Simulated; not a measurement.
**AlCuCl4: density, localisation and related maps**

The calculation's input:

```
crystal:
  lattice:
    - [5.43511276, 0.0, 0.0]
    - [0.0, 5.43511276, 0.0]
    - [0.0, 0.0, 9.97693899]
  atoms:
    - { symbol: Al, position: [0.0, 0.5, 0.25] }
    - { symbol: Al, position: [0.5, 0.0, 0.75] }
    - { symbol: Cu, position: [0.0, 0.0, 0.0] }
    - { symbol: Cu, position: [0.0, 0.0, 0.5] }
    - { symbol: Cl, position: [0.27170175, 0.23288343, 0.87248764] }
    - { symbol: Cl, position: [0.72829825, 0.76711657, 0.87248764] }
    - { symbol: Cl, position: [0.23288343, 0.27170175, 0.37248764] }
    - { symbol: Cl, position: [0.27170175, 0.76711657, 0.62751236] }
    - { symbol: Cl, position: [0.72829825, 0.23288343, 0.62751236] }
    - { symbol: Cl, position: [0.23288343, 0.72829825, 0.12751236] }
    - { symbol: Cl, position: [0.76711657, 0.27170175, 0.12751236] }
    - { symbol: Cl, position: [0.76711657, 0.72829825, 0.37248764] }
kpoints:
  mp_grid: { grid: [4, 4, 2] }
scf:
  occupations: { method: fermi_dirac, width: 0.02 }
hamiltonian:
  xc: pbe
  pseudopotentials: { kind: paw }
output:
  forces: true
  stress: true
  populations: true
  efg:
    quadrupole_moments_barn: { Al: 0.1466, Cu: -0.22, Cl: -0.08112 }
    contact_densities: true
  write_density: true
  write_potential: true
  elf: true
  volumetric_format: npy
relax:
  f_tol: 0.02
  max_steps: 60
```

Launched as:

```sh
dft run input.yaml --threads 1 --pin off --max-ram 2560MiB --backend cpu --events-out ev --progress --plain --runs-dir out
```

Below, planes, directions and counts refer to the conventional cell (a = 5.44 Å, b = 5.44 Å, c = 9.98 Å, α = 90.00°, β = 90.00°, γ = 90.00°).

The fields are those of the relaxed geometry.

Space group P-42c; a cell that goes back to a database of computed crystals (as listed there, or changed since), not necessarily the ambient phase; computed without spin polarisation.

All numbers below come from an electronic-structure code, DFT, PBE, plane-wave PAW, default files, scalar-relativistic.

Core electrons are frozen (PAW), and the valence fields are smoothed inside the atomic spheres.

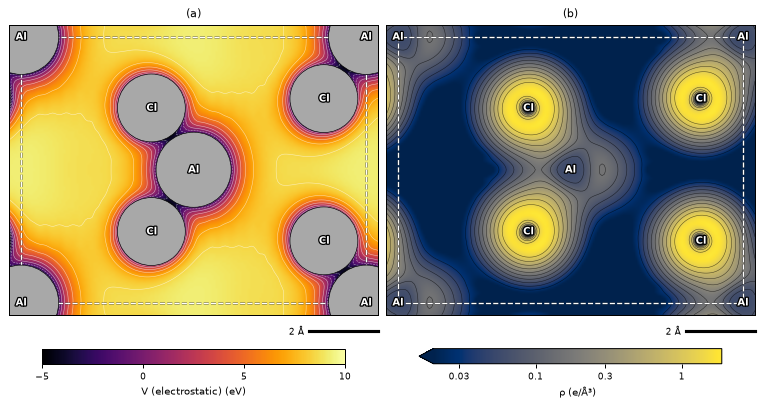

Figure 1. (a) electrostatic potential (local pseudopotential plus Hartree) felt by an electron; (b) valence charge density (pseudo) on the (11̄0) plane of the conventional cell. Grey discs cover the atomic cores in the potential map.

Q: Describe what can be read from this map.

A: Atoms in the plane: Al and Cl.
Al–Cl (2.16 Å): ρ is about 0.68 e/Å³ halfway.
Between the atoms the lowest density in this plane is 0.006 e/Å³.
Outside the cores the potential energy rises away from the atoms and is highest about 2.4 Å from the nearest atoms; its zero is arbitrary.

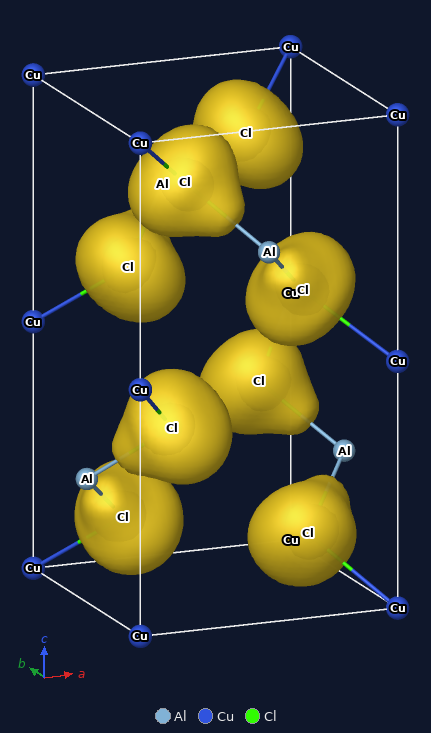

Figure 2. Isosurface of the electron localisation function at 0.8 (yellow), seen slightly off an axis. Core shells and regions of very low density are left out. Sticks mark near contacts.

Q: Identify the bonds, lone pairs and shells in this picture.

A: The surface consists of eight regions on Cl in which the atom's valence shell and bonds are merged, counted in one cell of 12 atoms. Any copies at cell faces, edges or corners count once.


Al–Cl (2.16 Å): the ELF peaks at about 0.85 in the valence shell of Cl, 1.0 Å from its nucleus, and is about 0.85 at the midpoint. Cu–Cl (2.33 Å): the ELF peaks at about 0.85 in the valence shell of Cl, 0.7 Å from its nucleus, and is about 0.35 at the midpoint.

Q: Does the calculation give a band gap?

A: It is gapped, with a Kohn–Sham gap of 2.6 eV at the computed k-points, an upper bound to the gap of this method.

The run behind this (12 atoms in its input) took 25 s (wall time) on one thread (processor not recorded). The program was a development build.
